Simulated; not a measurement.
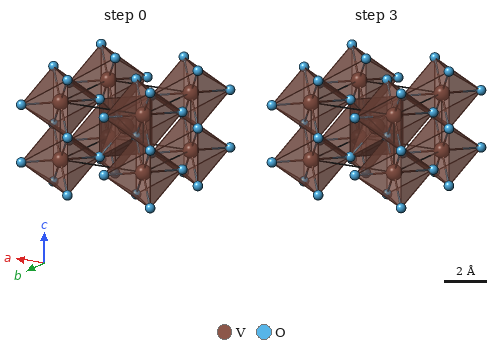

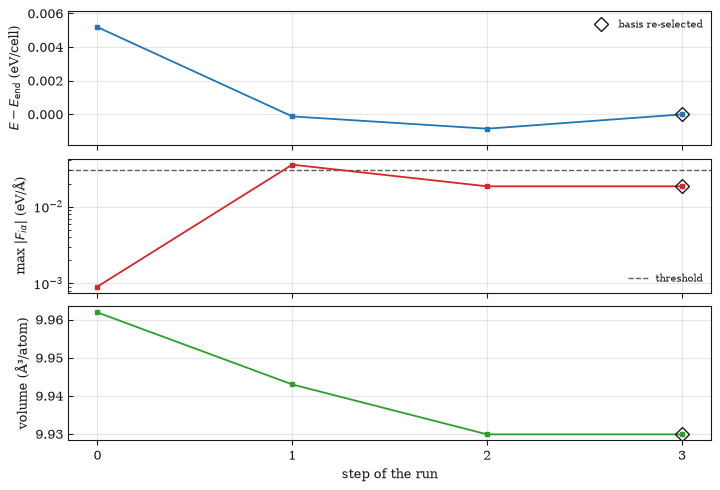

First and last geometry of a relaxation of a crystal of VO2 (built on the VO2-type type) (coarse preliminary run), with the history of the run. A polyhedral model of the cell of the calculation, seen from a free direction.

All numbers below come from an electronic-structure code, DFT PBE, scalar-relativistic, plane waves, PAW.

Input
```yaml
crystal:
  lattice:
    - [4.5697316726, 0.0, 0.0]
    - [0.0, 4.5697316726, 0.0]
    - [0.0, 0.0, 2.8622778105]
  atoms:
    - { symbol: V, position: [0.0, 0.0, 0.0], spin: 1.0 }
    - { symbol: V, position: [0.5, 0.5, 0.5], spin: 1.0 }
    - { symbol: O, position: [0.3001, 0.3001, 0.0] }
    - { symbol: O, position: [0.1999, 0.8001, 0.5] }
    - { symbol: O, position: [0.6999, 0.6999, 0.0] }
    - { symbol: O, position: [0.8001, 0.1999, 0.5] }
basis:
  ecutwfc: 420
  ecutrho_ratio: 4
kpoints:
  mp_grid: { grid: [4, 4, 8] }
hamiltonian:
  xc: pbe
scf:
  occupations: { method: gaussian, width: 0.05 }
output:
  forces: true
  stress: true
  eigenvalues: true
  populations: true
magnetization:
  spin_polarized: true
relax:
  f_tol: 0.03
  max_steps: 60
  cell: { stress_tol: 0.3 }
```

Command:
```bash
dft run input.yaml --threads 4 --pin off --max-ram 7168MiB --backend cpu --events-out ev --progress --plain --runs-dir out
```

Question: Did the run converge, and what did it change?

Answer: It converged. No atom moves by more than 0.005 Å relative to the cell. Cell: a = b 4.570 → 4.581 Å (+0.3 %), c 2.862 → 2.839 Å (−0.8 %). Volume −0.3 %. Near-neighbour distances that change, for instance: V1–V1 2.862 → 2.839 Å. The space group stays P4_2/mnm (No. 136). The energy falls by 5.2 meV per cell of the calculation in 2 accepted moves (3 points after the start). Largest force component: 0.00091 eV/Å at the start, 0.018 eV/Å at the end. The pressure goes from −0.84 to 0.00 GPa. At 1 point the geometry stayed and the basis and grid were re-selected for the new cell (energy shift of 0.9 meV per cell of the calculation at most each time).

| step | E − E(0), meV/atom | largest force component, eV/Å | pressure, GPa | volume, Å³/atom | note |
| --- | --- | --- | --- | --- | --- |
| 0 | 0.00 | 0.0009 | -0.84 | 9.962 |  |
| 1 | -0.89 | 0.0353 | -0.38 | 9.943 |  |
| 2 | -1.01 | 0.0184 | 0.03 | 9.930 |  |
| 3 | -0.87 | 0.0184 | 0.00 | 9.930 | same geometry, new basis |

Cost: the PBE cell relaxation behind this (6 atoms in its input) took 7.2 s of wall time on 4 threads of Arm Neoverse V2, with a peak memory of 0.44 GiB. The host was shared with other jobs. The program was a development build.
